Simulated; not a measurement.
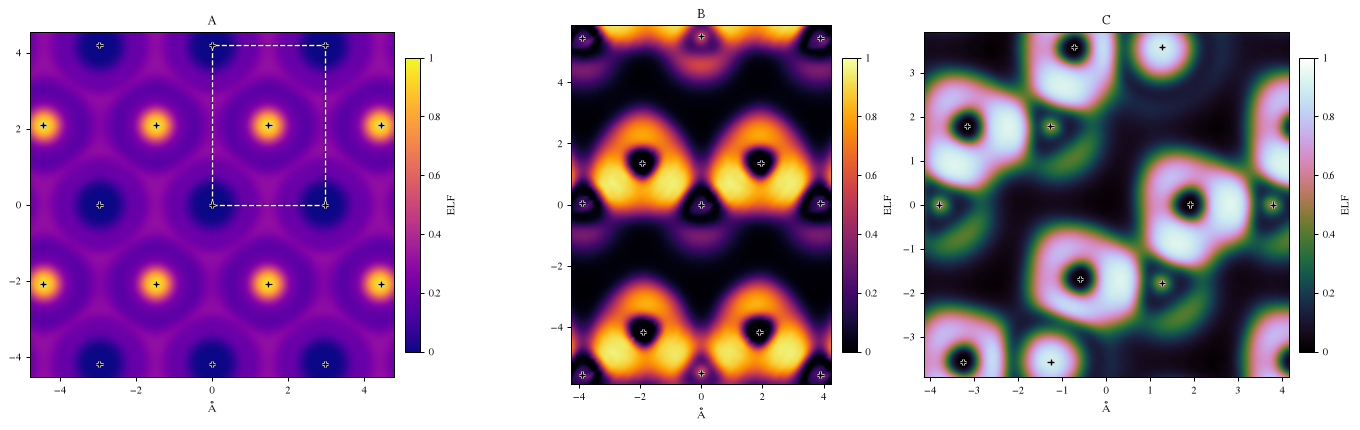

The ELF of 3 systems, each on a plane through atoms (crosses mark nuclei in the plane).

These are results of an electronic-structure code, DFT PBE, scalar-relativistic, plane waves, PAW, not measurements.

System 1: MnSi₁₅C₁₆ (cell charge −1, with a compensating background) (cell with a defect), the (11̄0) plane of the calculation cell. Spin-polarised.

```xyz
32
Lattice="-4.3797 -4.3797 4.3797 4.3797 -4.3797 -4.3797 4.3797 4.3797 4.3797" Properties=species:S:1:pos:R:3 pbc="T T T"
Mn    3.2848   -3.2848   -1.0949
Si    1.0941   -5.4754    3.2803
Si    1.0957   -3.2803    1.0941
Si    3.2803   -1.0957    1.0941
Si    5.4754    1.0905    1.0957
Si    3.2848   -3.2848    3.2848
Si    5.4754   -1.0941    3.2803
Si    1.0941   -7.6601    1.0957
Si   -1.0949   -3.2848    3.2848
Si    1.0941   -1.0941    3.2893
Si    3.2848    1.0949    3.2848
Si    1.0957   -1.0957   -1.0905
Si   -1.0905   -5.4754    1.0957
Si   -1.0905   -1.0941    5.4739
Si    1.0941    1.0905    5.4739
Si    7.6601   -1.0941    1.0957
C     2.1321   -2.1321    0.0578
C    -0.0072   -4.3773    4.3725
C    -0.0072   -2.1923    2.1971
C     2.1923    0.0072    2.1971
C     4.3773    2.1826    2.1971
C     2.1971   -2.1971    4.3773
C     4.3773    0.0072    4.3725
C     0.0578   -6.5118    2.1321
C    -2.1826   -2.1923    4.3725
C     0.0578   -0.0578    4.4375
C     2.1923    2.1826    4.3725
C     4.3725   -4.3725    4.3773
C    -2.1826   -4.3773    2.1971
C     2.1971   -4.3725    2.1923
C     4.3725   -2.1971    2.1923
C     6.5118   -0.0578    2.1321
```

System 2: Al₇SiP₈ (cell charge +1, with a compensating background) (cell with a defect), the (101̄) plane of the calculation cell. 

System 3: ZnCu, the (011) plane of the conventional cell. Space group Pm-3m; a structure from a database of computed crystals, not necessarily the ambient phase; computed without spin polarisation.

```yaml
crystal:
  lattice:
    - [2.96354, 0.00000, 0.00000]
    - [0.00000, 2.96354, 0.00000]
    - [0.00000, 0.00000, 2.96354]
  atoms:
    - { symbol: Zn, position: [0.50000, 0.50000, 0.50000] }
    - { symbol: Cu, position: [0.00000, 0.00000, 0.00000] }
```

### Match each panel to its system.

Panel A is system 3, ZnCu: the plane holds Zn and Cu. Zn–Cu (2.57 Å): the ELF is about 0.25 at the midpoint: no shared electron pair shows on this line. Panel B is system 2, Al₇SiP₈: the plane holds Si, Al and P. Si–P (2.33 Å): the ELF peaks at about 0.95 between the atoms: a shared electron pair. Panel C is system 1, MnSi₁₅C₁₆: the plane holds Mn, Si and C. Si–C (1.86 Å): the ELF peaks at about 0.90 between the atoms.

Wall time of the runs: PBE cell relaxation (2 atoms), 19 s on one thread; PBE relaxation (2 runs, 16 to 32 atoms), 3.5 to 91 s each on 4 threads. They ran on Arm Neoverse V1. Launch command of the longest: `dft run input.yaml --threads 4 --pin off --max-ram 8192MiB --backend cpu --events-out ev --progress --plain --runs-dir out`. Each time covers all that its run computed. The hosts were shared, and the program was a development build.
